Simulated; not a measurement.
```
CELL_PARAMETERS angstrom
3.12118 0.00000 0.00000
-1.56059 2.70302 0.00000
0.00000 0.00000 30.68235
ATOMIC_POSITIONS crystal
Ta 0.33333 0.66667 0.04011
Ta 0.00000 0.00000 0.37344
Ta 0.66667 0.33333 0.70677
Ta 0.33333 0.66667 0.29114
Ta 0.00000 0.00000 0.62447
Ta 0.66667 0.33333 0.95780
Ta 0.00000 0.00000 0.20983
Ta 0.66667 0.33333 0.54316
Ta 0.33333 0.66667 0.87649
Ta 0.66667 0.33333 0.12777
Ta 0.33333 0.66667 0.46110
Ta 0.00000 0.00000 0.79443
C 0.33333 0.66667 0.16903
C 0.00000 0.00000 0.50237
C 0.66667 0.33333 0.83570
C 0.66667 0.33333 0.32904
C 0.33333 0.66667 0.66237
C 0.00000 0.00000 0.99570
C 0.00000 0.00000 0.08476
C 0.66667 0.33333 0.41809
C 0.33333 0.66667 0.75143
```

Space group R3m; a cell that goes back to a database of computed crystals (as listed there, or changed since), not necessarily the ambient phase; not relaxed (largest force 0.5 eV/Å); computed pressure about −11 GPa in this cell.

Level of theory: DFT LDA, scalar-relativistic, plane waves, PAW.

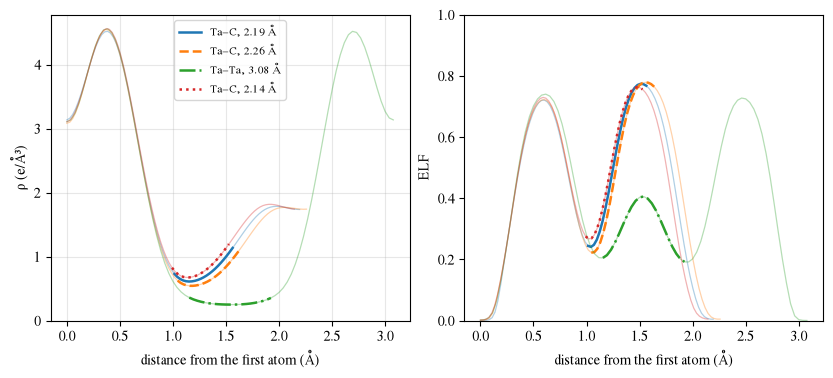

Ta$_{4}$C$_{3}$. Valence charge density (pseudo) and electron localisation function along straight lines between neighbouring atoms. Thin, pale parts lie inside the atomic spheres.

The density is the valence pseudo-density of a PAW calculation; it isn't the true density close to the nuclei.

Question: What can be read from the curves?

Answer: Ta–C (2.19 Å): ρ at the midpoint is about 0.63 e/Å³; the ELF peaks at about 0.75 in the valence shell of C, 0.7 Å from its nucleus, and is about 0.25 at the midpoint.
Ta–C (2.26 Å): the density is about 0.55 e/Å³ at the midpoint; the ELF peaks at about 0.80 in the valence shell of C, 0.7 Å from its nucleus, and is about 0.25 at the midpoint.
Ta–Ta (3.08 Å): ρ at the midpoint is about 0.25 e/Å³; the ELF is about 0.40 at the midpoint.
Ta–C (2.14 Å): the density is about 0.7 e/Å³ at the midpoint; the ELF peaks at about 0.75 in the valence shell of C, 0.7 Å from its nucleus, and is about 0.30 at the midpoint.

Run time: the LDA single point behind this (7 atoms in its input) took 99 s of wall time on 2 threads of AMD EPYC (Zen 3), with a peak memory of 0.69 GiB. The command was `dft run input.yaml --threads 2 --pin off --max-ram 5120MiB --backend cpu --events-out ev --progress --plain --runs-dir out`. The host was shared, so the time is rough. The program was a development build.
